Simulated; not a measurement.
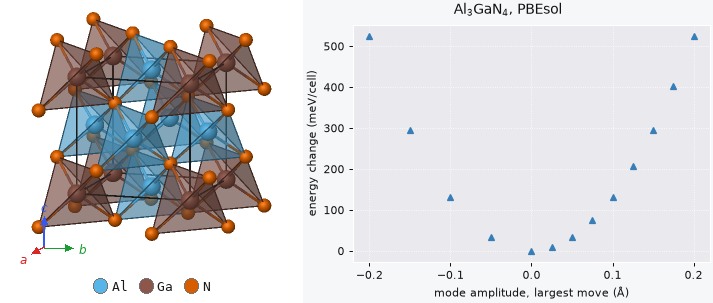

Calculation: a normal mode of the cell frozen into a crystal at growing amplitude, by plane-wave density functional theory with PAW datasets, free energies less that of the undisturbed cell; scalar-relativistic. Level: PBEsol, no spin polarisation.

```
       setting                   value
   wave cutoff                  420 eV
        k mesh                   6×6×6
   occupations                Gaussian
smearing width                 0.05 eV
       k shift  (0, 0, 0) (mesh steps)
         start                 relaxed
```

The given structure:
```yaml
crystal:
  lattice:
    - [4.40699, 0.00000, 0.00000]
    - [0.00000, 4.40699, 0.00000]
    - [0.00000, 0.00000, 4.40699]
  atoms:
    - { symbol: Al, position: [0.50000, 0.50000, 0.00000] }
    - { symbol: Al, position: [0.50000, 0.00000, 0.50000] }
    - { symbol: Al, position: [0.00000, 0.50000, 0.50000] }
    - { symbol: Ga, position: [0.00000, 0.00000, 0.00000] }
    - { symbol: N, position: [0.74471, 0.74471, 0.25529] }
    - { symbol: N, position: [0.74471, 0.25529, 0.74471] }
    - { symbol: N, position: [0.25529, 0.74471, 0.74471] }
    - { symbol: N, position: [0.25529, 0.25529, 0.25529] }
```

Displacement pattern for amplitude 1 (x, y, z for each atom, in the order of the cell):
| atom | x | y | z |
| --- | --- | --- | --- |
| Al1 | 1.00 | 0.00 | 0.00 |
| Al2 | −1.00 | 0.00 | 0.00 |
| Al3 | 0.00 | 0.00 | 0.00 |
| Ga4 | 0.00 | 0.00 | 0.00 |
| N5 | 0.00 | 0.34 | 0.34 |
| N6 | 0.00 | −0.34 | −0.34 |
| N7 | 0.00 | −0.34 | 0.34 |
| N8 | 0.00 | 0.34 | −0.34 |

Caption: Energy change against mode amplitude for Al₃GaN₄, space group P-43m (No. 215). The cell is drawn beside the plot.

The points at mode amplitude −0.15, −0.05, 0.1 and 0.2 follow from computed ones by symmetry.

The energy rises on both sides of the starting structure, which is therefore the lowest of these points. The energy change is 524.6 meV/cell at mode amplitude −0.200 Å and 524.6 meV/cell at 0.200 Å; the lowest computed point is at mode amplitude 0.000 Å (0.0 meV/cell), in a single well. The harmonic force constant k (E = k x²/2 near the start) is 26.5 eV/Å². The phonon wavenumber is 327 cm⁻¹.

Run times: 9 of the runs behind this (PBEsol single point; inputs of 8 atoms) took 4.4 to 8 s of wall time each (median 6.2 s), on 2 threads of Arm Neoverse V1. Launch command: `dft run input.yaml --threads 2 --pin off --max-ram 5120MiB --backend cpu --events-out ev --progress --plain --runs-dir out`. The hosts were shared, and the program was a development build.
